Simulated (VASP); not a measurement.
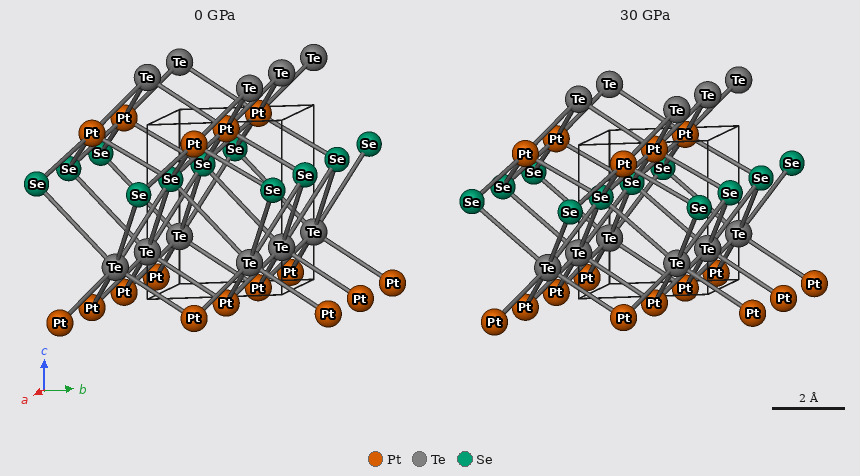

Solid TePtSe (set up in P3m1), relaxed (cell and atoms) at several target pressures. The picture shows the first and the last member. A ball-and-stick model of the cell of the calculation, repeated 2 × 1 × 1 with one cell outlined, seen slightly off an axis.

Computed with VASP 6.6.1: LDA, VASP PAW LDA potentials, recommended. Settings: plane-wave cutoff 600 eV; k-point mesh 8 × 8 × 5; occupations fermi-dirac; smearing width 0.05 eV; no spin polarisation.

```
pressure (GPa)  volume (Å³/atom)  a (Å)  c (Å)
             0            21.347  3.894  4.877
             2            20.832  3.878  4.799
             5            20.235  3.859  4.706
            10                 ?      ?      ?
            20            18.265  3.780  4.429
            30            17.405  3.746  4.298
```

> Estimate the missing row from the others, and compare with the calculation.

Murnaghan's form V = V₀(1 + B′P/B₀)^(−1/B′), with V₀ = 21.347 Å³ from the row at zero pressure, fits the other rows with B₀ = 80.5 GPa and B′ = 5.45 (largest miss 0.023 Å³). At 10 GPa it gives 21.347 × (1 + 5.45 × 10/80.5)^(−1/5.45) = 19.415 Å³ per atom. The calculation gives 19.436 Å³/atom (a = 3.829 Å, c = 4.592 Å). The estimate is 0.021 Å³/atom too low. From the first member to the last: Se–Te 3.195 → 2.809 Å, Pt–Se 2.564 → 2.456 Å, Pt–Te 2.635 → 2.544 Å.

The whole series:

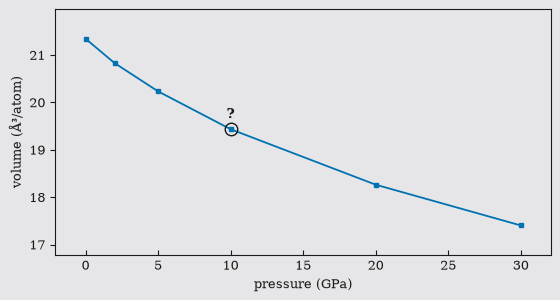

Timing: 6 timed runs behind this (LDA cell relaxation; inputs of 3 atoms) took 6.8 to 14 min of wall time each (median 9.4 min), on one MPI rank of Intel Xeon Platinum 8375C (Ice Lake). Launch command: `mpirun -np 1 vasp_std > vasp.out`. The hosts were shared with other jobs.
